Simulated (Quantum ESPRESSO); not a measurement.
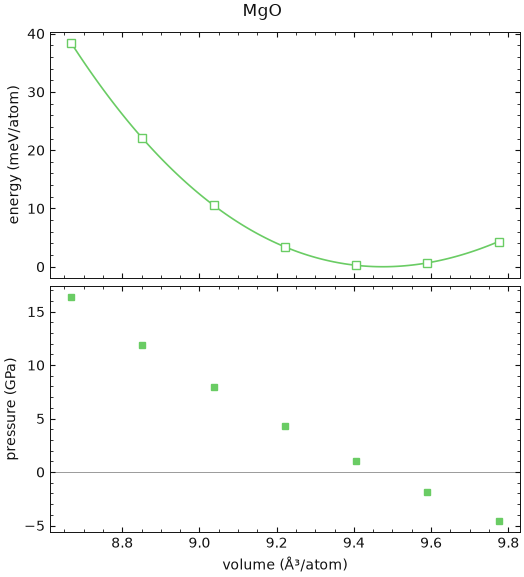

The picture above shows the energy and pressure against volume for MgO, space group Fm-3m (No. 225).

Cell as given: a = 2.966 Å, b = 2.966 Å, c = 2.966 Å, α = 60.00°, β = 60.00°, γ = 60.00°; 2 atoms.

Method: plane-wave DFT, no spin polarisation; energies at scaled volumes of the given cell, shape and fractions fixed, counted from the fit's minimum, third-order Birch-Murnaghan fit (Quantum ESPRESSO 7.5). Level: rev-vdW-DF2.

```json
{"setting": "k mesh", "value": "11×11×11"}
{"setting": "occupations", "value": "Fermi–Dirac"}
{"setting": "smearing width", "value": "0.05 eV"}
{"setting": "potentials", "value": "PseudoDojo 0.4.1 SR PBE standard"}
{"setting": "wave cutoff", "value": "1143 eV"}
{"setting": "density cutoff", "value": "4572 eV"}
```

Give the values behind the plot as a table.

| volume (Å³/atom) | energy (meV/atom) | pressure (GPa) |
| --- | --- | --- |
| 8.6681 | 38.36 | 16.33 |
| 8.8525 | 22.03 | 11.92 |
| 9.0370 | 10.53 | 7.93 |
| 9.2214 | 3.41 | 4.32 |
| 9.4058 | 0.24 | 1.06 |
| 9.5902 | 0.66 | −1.90 |
| 9.7747 | 4.32 | −4.58 |

Note: potentials made for another functional.

Wall time of the runs with 2 atoms in the input: rev-vdW-DF2 single point (6 runs), 79 to 80 s each; rev-vdW-DF2 equation of state, 9.3 min. They ran on one thread of Arm Neoverse V1. Launch command: `OMP_NUM_THREADS=1 pw.x -in pw.in > pw.out`. This isn't a like-for-like benchmark. The hosts were shared with other jobs.
